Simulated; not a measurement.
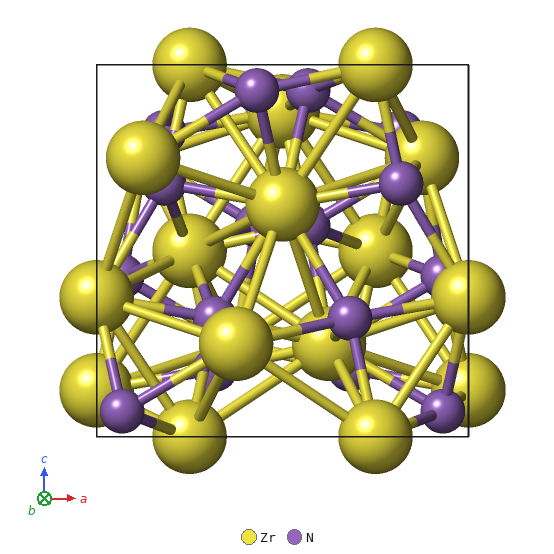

An orthographic ball-and-stick view of the structure, along the b axis. The conventional unit cell is outlined; an atom on or near a face, edge or corner is repeated at each equivalent position.

Cell: a = 6.740 Å, b = 6.740 Å, c = 6.740 Å, α = 90.00°, β = 90.00°, γ = 90.00°.

The composition is Zr3N4.

> Lattice type?

Body-centred cubic.

> What does the coordination shell of N look like?

Six Zr in a distorted octahedral arrangement at about 2.2 to 2.4 Å.

> In how many dimensions do the bonds extend?

The bonds build a three-dimensional framework.

Its origin is a structure as deposited in the Crystallography Open Database. The atoms were relaxed in a fixed cell with DFT, PBE, plane-wave PAW, scalar-relativistic.

At this level of theory the cell isn't at rest (compressed, at 4 GPa), so its distances can differ from those at equilibrium, the more so the softer the solid.

Run time: a run of the calculation behind this (14 atoms in its input) took 23 s of wall time on one thread of Intel Xeon 6975P-C (Granite Rapids). The host was shared with other jobs. The program was a development build.
